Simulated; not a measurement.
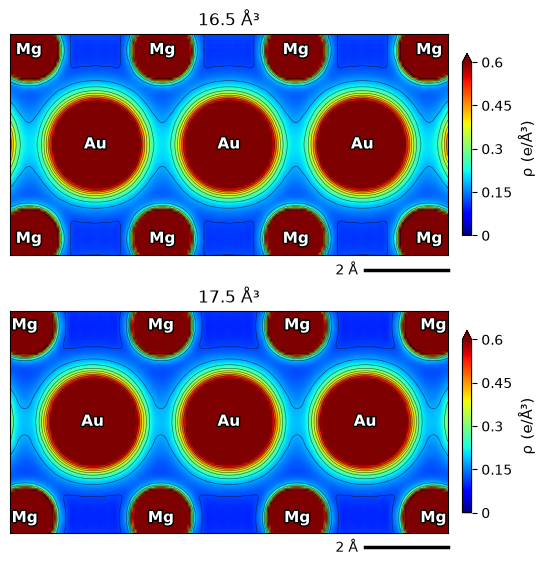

MgAu. The valence electron density of cells scaled evenly to different volumes (given per atom above each panel), on the (101) plane of each (indices in the axes of the cell below), at one length scale and on one colour scale.

Computed without spin polarisation.

All numbers below come from an electronic-structure code, DFT r2SCAN, scalar-relativistic, plane waves, PAW.

Core electrons are frozen (PAW), and the valence fields are smoothed inside the atomic spheres.

The largest cell:

```
CELL_PARAMETERS angstrom
3.27154 0.00000 0.00000
0.00000 3.27154 0.00000
0.00000 0.00000 3.27154
ATOMIC_POSITIONS crystal
Mg 0.50000 0.50000 0.50000
Au 0.00000 0.00000 0.00000
```

| volume (Å³/atom) | Mg–Au contact in the plane (Å) | ρ at its midpoint (e/Å³) | pressure (GPa) | 
| --- | --- | --- | --- |
| 16.46 | 2.775 | 0.250 | 6.6 | 
| 16.98 | 2.805 | ? | ? | 
| 17.51 | 2.833 | 0.227 | 0.0 | 

Estimate the missing row, and compare with the calculation.

Over the known rows ln ρ falls by 1.66 per Å of Mg–Au distance (the line through the two), which gives 0.238 e/Å³ at 2.805 Å; the calculation gives 0.238 e/Å³. For the pressure, a straight line in volume between the neighbouring rows gives 3.3 GPa; the calculation gives 3.0, lower because pressure rises ever faster on compression.

Cost: 3 timed runs behind this (r2SCAN single point; inputs of 2 atoms) needed 11 to 30 s of wall time each, on one thread of Arm Neoverse V1. Launch command: `dft run input.yaml --threads 1 --pin off --max-ram 2560MiB --backend cpu --events-out ev --progress --plain --runs-dir out`. The hosts were shared, so the times are rough. The program was a development build.
